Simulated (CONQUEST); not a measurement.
# A series of single points on WO3

System: WO3 (Pm-3m, 4 atoms in the cell).
Method: Kohn-Sham DFT of a periodic cell, PBEsol, PseudoDojo NC PBEsol, no spin polarisation (CONQUEST 1.3).

The 7 runs differ only in the geometry, by an even scaling of the cell at fixed fractional positions. The structure derives from a Materials Project entry.

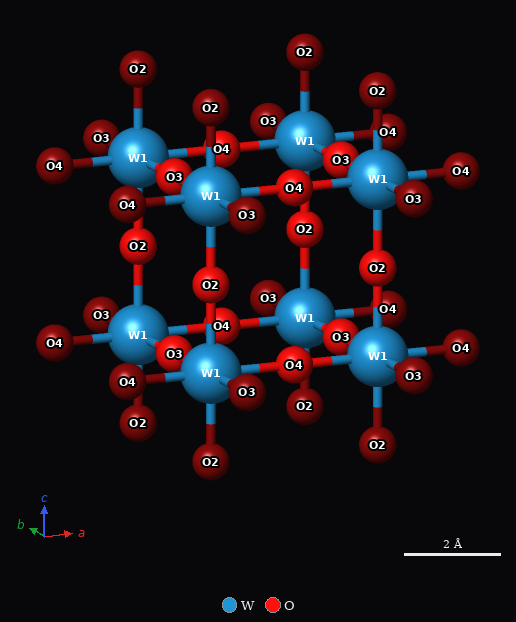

Figure 1. The structure of run 4 (ball-and-stick view of the cell of the calculation, seen slightly off an axis; neighbours outside the cell are drawn fainter; atoms are numbered from 1 in the order of the input).

## Input of run 4
```
IO.Title WO3
IO.Coordinates coords.dat
IO.FractionalAtomicCoords T
IO.Iprint 2
IO.Iprint_init 1
General.NumberOfSpecies 2
General.PseudopotentialType hamann
AtomMove.TypeOfRun static
AtomMove.FullStress T
Grid.PointsAlongX 40
Grid.PointsAlongY 40
Grid.PointsAlongZ 40
DM.SolutionMethod diagon
Diag.MPMesh T
Diag.GammaCentred T
Diag.MPMeshX 7
Diag.MPMeshY 7
Diag.MPMeshZ 7
Diag.kT 0.00183747
minE.SCTolerance 1e-6
SC.MaxIters 100
IO.AtomChargeOutput T
%block ChemicalSpeciesLabel
1 183.850 W
2 16.000 O
%endblock
```

Command:
```bash
OMP_NUM_THREADS=1 Conquest
```

Lattice vectors (Å) and fractional positions of run 4:
```
   3.806205    0.000000    0.000000
   0.000000    3.806205    0.000000
   0.000000    0.000000    3.806205
W   0.000000  0.000000  0.000000
O   0.000000  0.000000  0.500000
O   0.000000  0.500000  0.000000
O   0.500000  0.000000  0.000000
```

Run 6 has the same physical settings and fractional positions; its lattice vectors (Å) are:
```
   3.856292    0.000000    0.000000
   0.000000    3.856292    0.000000
   0.000000    0.000000    3.856292
```

## Results, with one run withheld

```csv
run,volume per atom (Å³),"free energy per atom, from the lowest run given (meV)",pressure (GPa),gap on the mesh (eV)
1,12.958,80.62,23.78,0.43
2,13.234,45.13,17.63,0.41
3,13.510,20.03,11.23,0.39
4,13.785,5.28,6.11,0.37
5,14.061,0.00,0.27,0.35
6,14.337,?,?,?
7,14.612,13.28,−8.07,0.31
```

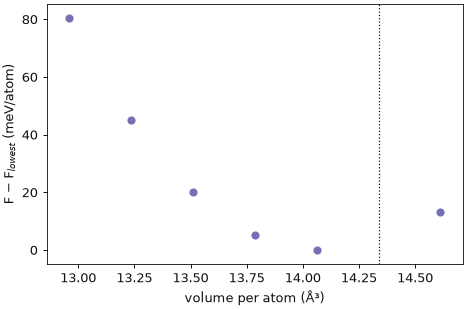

Figure 2. Free energy per atom of the runs given; the dotted line marks run 6.

What should run 6 give?

A cubic polynomial in V^(−2/3) (the Birch–Murnaghan form), fitted to the 6 runs given, misses them by at most 0.19 meV per atom. With x = V^(−2/3) − 0.17487 Å⁻², it reads F = 10.17 + 5858.8 x + 8.187e+05 x² − 1.5054e+06 x³ (meV per atom). At run 6 it gives 2.72 meV per atom, and the run itself gives 2.99. The slope of the fit gives a pressure −dF/dV of −3.99 GPa there, and the run prints −3.62 GPa. The two needn't agree exactly: the fit is approximate, and the printed stress is taken on a finite basis. The fit has its minimum at 14.101 Å³ per atom, where V d²F/dV² gives 247 GPa: the bulk modulus at this level, since symmetry fixes the shape and the positions. The gap on the mesh goes, without turning, from 0.43 eV in run 1 to 0.31 eV in run 7; run 6 has 0.33 eV. These are gaps of this functional on this mesh, which can miss the band edges; they aren't the measured gap.

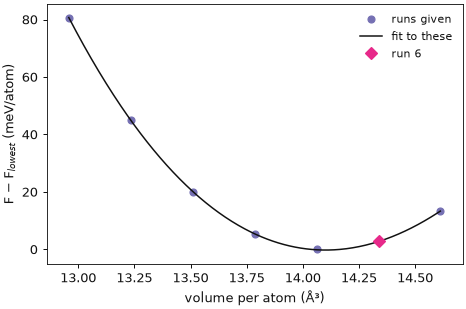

Figure 3. The fit and the withheld run.

## Some lines of the output (run 6)
```
[...]
          DFT Total Energy                 :      -125.260390096222977 Ha
          Free Energy (E-TS)               :      -125.282465577567507 Ha
          DFT Total Energy                 :      -125.281900603838295 Ha
          Free Energy (E-TS)               :      -125.282376096815184 Ha
          DFT Total Energy                 :      -125.281394646729254 Ha
          Free Energy (E-TS)               :      -125.282191383422060 Ha
          DFT Total Energy                 :      -125.282089919761404 Ha
          Free Energy (E-TS)               :      -125.282192359352635 Ha
          DFT Total Energy                 :      -125.282098477617311 Ha
          Free Energy (E-TS)               :      -125.282190596830105 Ha
          DFT Total Energy                 :      -125.282095961730846 Ha
      | Free Energy as E-TS      =      -125.282190596830105 Ha
      |* DFT total energy        =      -125.282095961730846 Ha
    force: Average pressure:     -3.61606806 GPa
```

Notes: Spin–orbit coupling is left out, which matters for W. With a small basis of atomic orbitals these values can differ much from converged plane-wave results.

Cost: 7 timed runs behind this (PBEsol equation of state) took 1.9 to 3 min of wall time each (median 2.7 min), on one thread of Intel Xeon Platinum 8259CL (Skylake/Cascade Lake). The hosts were shared with other jobs, which can slow a run.
